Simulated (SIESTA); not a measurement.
**Energy of Ag$_{2}$O along an even scaling of the cell**

System: Ag$_{2}$O (Pn-3m, 6 atoms in the cell).
Method: Kohn-Sham DFT of a periodic cell, PBEsol, PseudoDojo 0.4 standard, converted to PSML, no spin polarisation (SIESTA 5.4.2).

The 7 runs differ only in the geometry, by an even scaling of the cell at fixed fractional positions. The structure derives from an entry of the Crystallography Open Database.

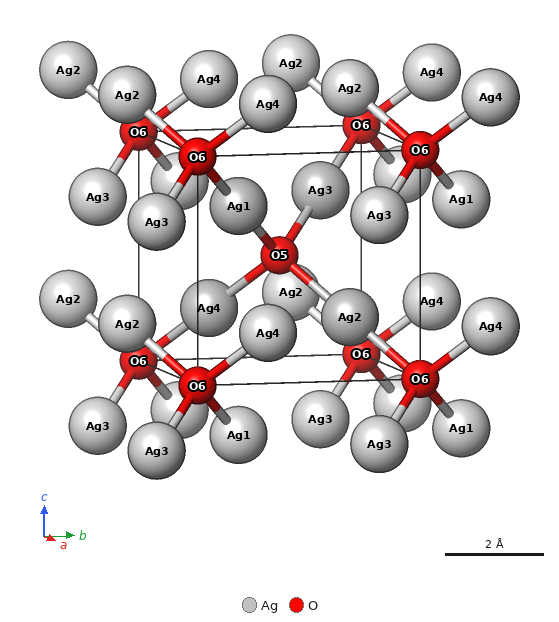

Figure 1. The structure of run 4 (ball-and-stick view of the cell of the calculation, seen slightly off an axis; neighbours outside the cell are drawn fainter; atoms are numbered from 1 in the order of the input). An atom can appear more than once, as a periodic image.

### Input of run 4
```
SystemName                      Ag2O
SystemLabel                     Ag2O
NumberOfSpecies                 2
NumberOfAtoms                   6
%block ChemicalSpeciesLabel
  1  47 Ag
  2   8 O
%endblock ChemicalSpeciesLabel

LatticeConstant                 1.0 Ang
%block LatticeVectors
     4.7180000000     0.0000000000     0.0000000000
     0.0000000000     4.7180000000     0.0000000000
     0.0000000000     0.0000000000     4.7180000000
%endblock LatticeVectors
AtomicCoordinatesFormat         Fractional
%block AtomicCoordinatesAndAtomicSpecies
     0.7500000000     0.2500000000     0.7500000000  1  Ag
     0.7500000000     0.7500000000     0.2500000000  1  Ag
     0.2500000000     0.7500000000     0.7500000000  1  Ag
     0.2500000000     0.2500000000     0.2500000000  1  Ag
     0.5000000000     0.5000000000     0.5000000000  2  O
     0.0000000000     0.0000000000     0.0000000000  2  O
%endblock AtomicCoordinatesAndAtomicSpecies

%block kgrid.MonkhorstPack
    6   0   0  0.0
    0   6   0  0.0
    0   0   6  0.0
%endblock kgrid.MonkhorstPack
XC.Functional                   GGA
XC.Authors                      PBEsol
PAO.BasisSize                   DZP
PAO.EnergyShift                 0.003 Ry
Mesh.Cutoff                     800 Ry
OccupationFunction              FD
ElectronicTemperature           0.05 eV
MaxSCFIterations                120
SCF.MustConverge                false
SCF.Mixer.Method                Pulay
SCF.Mixer.Weight                0.25
SCF.Mixer.History               8
SCF.DM.Tolerance                5.0e-05
SCF.H.Tolerance                 1.0e-03 eV
WriteForces                     true
Charge.Mulliken                 end
Charge.Hirshfeld                end
Charge.Voronoi                  end
SaveRho                         true
SaveElectrostaticPotential      true
%block PAO.Basis
  Ag 5
  n=4 0 2
    2.721 0.000
  n=5 0 2
    7.906 0.000
  n=4 1 2
    3.101 0.000
  n=5 1 1
    7.906
  n=4 2 2
    5.119 0.000
%endblock PAO.Basis
```

Command:
```bash
siesta < Ag2O.fdf > Ag2O.out 2>&1
```

Run 3 has the same physical settings and fractional positions; its lattice vectors (Å) are:
```
   4.686335    0.000000    0.000000
   0.000000    4.686335    0.000000
   0.000000    0.000000    4.686335
```

### Results, with one run withheld

```csv
run,volume per atom (Å³),"free energy per atom, from the lowest run given (meV)",pressure (GPa)
1,16.453,25.27,7.41
2,16.803,11.98,4.84
3,17.153,?,?
4,17.503,0.00,0.78
5,17.853,0.31,−0.99
6,18.204,4.12,−2.47
7,18.554,11.02,−3.83
```

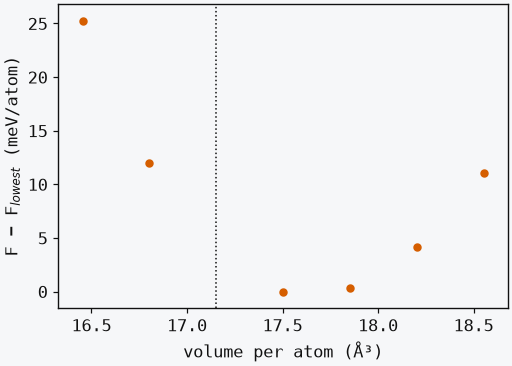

Figure 2. Free energy per atom of the runs given; the dotted line marks run 3.

Estimate the energy of run 3 from the others.

A cubic polynomial in V^(−2/3) (the Birch–Murnaghan form), fitted to the 6 runs given, misses them by at most 0.03 meV per atom. With x = V^(−2/3) − 0.14816 Å⁻², it reads F = −0.10573 + 649.04 x + 5.0079e+05 x² + 2.0112e+06 x³ (meV per atom). At run 3 it gives 3.74 meV per atom, and the run itself gives 3.75. The slope of the fit gives a pressure −dF/dV of 2.69 GPa there, and the run prints 2.75 GPa. The two needn't agree exactly: the fit is approximate, and the printed stress carries an error of its own. The fit has its minimum at 17.651 Å³ per atom, where V d²F/dV² gives 87.2 GPa: the bulk modulus at this level, since symmetry fixes the shape and the positions.

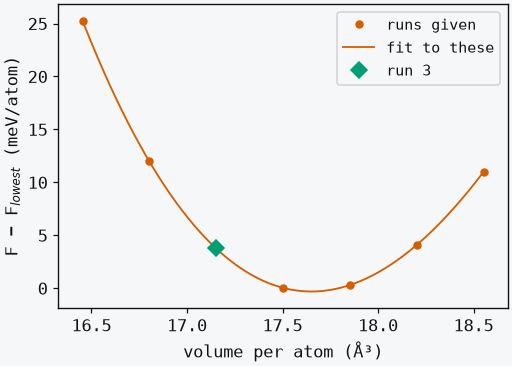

Figure 3. The fit and the withheld run.

### Some lines of the output (run 3)
```
[...]
outcell: Cell volume (Ang**3)        :    102.9200
stepf: Fermi-Dirac step function
siesta: Etot    =    -17733.066248
siesta: FreeEng =    -17733.069449
        iscf     Eharris(eV)        E_KS(eV)     FreeEng(eV)     dDmax    Ef(eV) dHmax(eV)
siesta: E_KS(eV) =           -17750.7937
siesta: E_KS - E_eggbox =    -17750.7937
siesta: Etot    =    -17750.793689
siesta: FreeEng =    -17750.795687
siesta:         Fermi =      -4.044821
siesta: Cell volume =        102.920026 Ang**3
    Orbital volume contribution        =           4.800365 eV
```

Notes: Points of doubt noted for this run: mulliken charges of long orbitals. With a small basis of atomic orbitals these values can differ much from converged plane-wave results.

Time and hardware: 7 timed runs behind this (PBEsol single point; inputs of 6 atoms) needed 57 to 79 s of wall time each (median 69 s), on one thread of Intel Xeon 6975P-C (Granite Rapids). The hosts were shared, so the times are rough.
